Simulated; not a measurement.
```yaml
crystal:
  lattice:
    - [12.89459, 0.00000, 0.01533]
    - [0.00000, 3.82385, 0.00000]
    - [-0.05357, 0.00000, 3.98226]
  atoms:
    - { symbol: Nb, position: [0.35365, 0.50000, 0.93349] }
    - { symbol: Nb, position: [0.85365, 0.00000, 0.93349] }
    - { symbol: Nb, position: [0.14635, 0.00000, 0.06651] }
    - { symbol: Nb, position: [0.64635, 0.50000, 0.06651] }
    - { symbol: O, position: [0.35122, 0.50000, 0.48794] }
    - { symbol: O, position: [0.85122, 0.00000, 0.48794] }
    - { symbol: O, position: [0.14878, 0.00000, 0.51206] }
    - { symbol: O, position: [0.64878, 0.50000, 0.51206] }
    - { symbol: O, position: [0.00000, 0.00000, 0.00000] }
    - { symbol: O, position: [0.50000, 0.50000, 0.00000] }
    - { symbol: O, position: [0.18479, 0.50000, 0.00399] }
    - { symbol: O, position: [0.68479, 0.00000, 0.00399] }
    - { symbol: O, position: [0.31521, 0.00000, 0.99601] }
    - { symbol: O, position: [0.81521, 0.50000, 0.99601] }
```

Space group C2/m; a cell that goes back to a database of computed crystals (as listed there, or changed since), not necessarily the ambient phase; started from the database structure prototype, which need not be the ambient phase; computed pressure about 4 GPa in this cell.

Level of theory: DFT, PBE with spin-orbit coupling, plane waves, PAW.

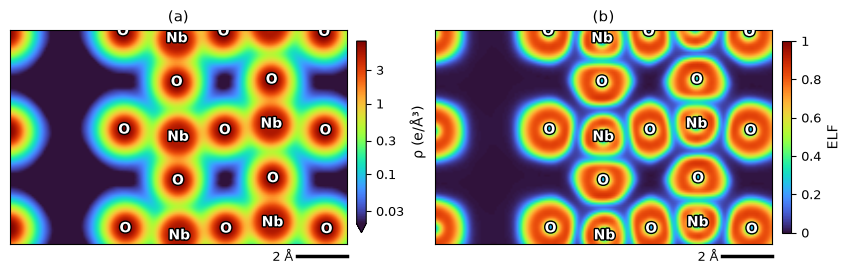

Nb2O5. (a) valence pseudo-density; (b) electron localisation function on the (010) plane of the conventional cell.

> Read the bonding off the picture.

The section cuts through Nb and O sites. Nb–O (1.77 Å): ρ is about 1.5 e/Å³ halfway; the ELF peaks at about 0.80 in the valence shell of O, 0.5 Å from its nucleus, and drops to about 0.30 between the two atoms. Nb–O (1.90 Å): the density is about 1.1 e/Å³ at the midpoint; the ELF peaks at about 0.80 in the valence shell of O, 0.5 Å from its nucleus, and drops to about 0.25 between the two atoms; no localised pair shows between them. The density dies away to nearly zero in the voids. The features right at Nb lie inside the PAW spheres, where the map follows smoothed inner orbitals and isn't to be read closely.

The run behind this (7 atoms in its input) took 69 s (wall time) on 4 threads of Arm Neoverse V1, with a peak memory of 1.4 GiB. Launch command: `dft run input.yaml --threads 4 --pin off --max-ram 5529MiB --backend cpu --events-out ev --progress --plain --runs-dir out`. The host was shared, and the program was a development build.
